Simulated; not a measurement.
Input file:

```
crystal:
  lattice:
    - [4.438, 0.0, 0.0]
    - [0.0, 4.438, 0.0]
    - [0.0, 0.0, 4.438]
  atoms:
    - { symbol: Co, position: [0.86, 0.64, 0.36], spin: 2.0 }
    - { symbol: Co, position: [0.64, 0.36, 0.86], spin: 2.0 }
    - { symbol: Co, position: [0.36, 0.86, 0.64], spin: 2.0 }
    - { symbol: Co, position: [0.14, 0.14, 0.14], spin: 2.0 }
    - { symbol: Si, position: [0.157, 0.343, 0.657] }
    - { symbol: Si, position: [0.343, 0.657, 0.157] }
    - { symbol: Si, position: [0.657, 0.157, 0.343] }
    - { symbol: Si, position: [0.843, 0.843, 0.843] }
hamiltonian:
  xc: pbe
  pseudopotentials: { kind: paw }
magnetization:
  spin_polarized: true
kpoints:
  mp_grid: { grid: [6, 6, 6] }
  band_path:
    path:
      - [[0.0, 0.0, 0.0], [0.0, 0.5, 0.0], [0.5, 0.5, 0.0], [0.0, 0.0, 0.0], [0.5, 0.5, 0.5], [0.0, 0.5, 0.0]]
      - [[0.5, 0.5, 0.0], [0.5, 0.5, 0.5]]
    npoints: 10
scf:
  occupations: { method: fermi_dirac, width: 0.05 }
  n_extra_bands: 20
output:
  forces: true
  stress: true
  eigenvalues: true
  fatbands: false
  write_density: true
  write_potential: true
  elf: true
  volumetric_format: npy
```

Launched as:

```sh
dft run input.yaml --threads 4 --pin off --max-ram 11264MiB --backend cpu --events-out ev --progress --plain --runs-dir out
```

Below, planes, directions and counts refer to the conventional cell (a = 4.44 Å, b = 4.44 Å, c = 4.44 Å, α = 90.00°, β = 90.00°, γ = 90.00°).

Space group P2₁3; the program warned that a starting moment wasn't kept; spin-polarised, but the moments vanished.

Computed with Kohn-Sham DFT of a periodic cell, PBE, built-in PAW.

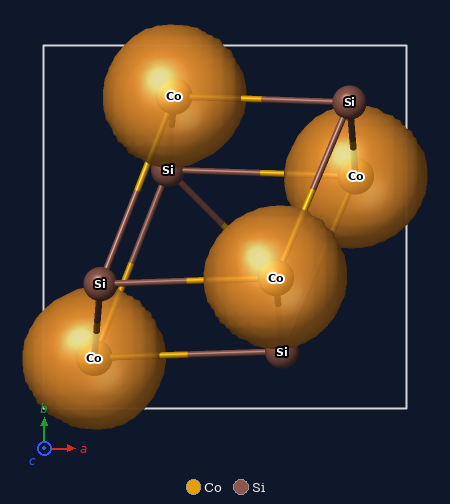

CoSi. Isosurface of the valence charge density (pseudo) at 0.8 e/Å³ (orange), seen along the c axis. Sticks mark near contacts.

The density is the valence pseudo-density of a PAW calculation; it isn't the true density close to the nuclei.

> How is the density connected at this value?

At this value the density breaks into separate islands; it holds about 65 % of the electrons treated as valence (semicore included). It bridges none of the near contacts. It is pinched off along the shortest Co–Si (2.28 Å), Co–Si (2.33 Å) and Co–Si (2.47 Å) contacts. On the grid the lowest density along these lines, outside the cores, is 0.46 e/Å³ (Co–Si, 2.28 Å), 0.46 e/Å³ (Co–Si, 2.33 Å) and 0.39 e/Å³ (Co–Si, 2.47 Å).

> Does the calculation give a band gap?

It has no gap at the Fermi level at this level of theory.

The PBE band structure behind this (8 atoms in its input) took 23 s (wall time) on 4 threads of Intel Xeon Platinum 8259CL (Skylake/Cascade Lake), with a peak memory of 0.71 GiB. The host was shared, so the time is rough. The program was a development build.
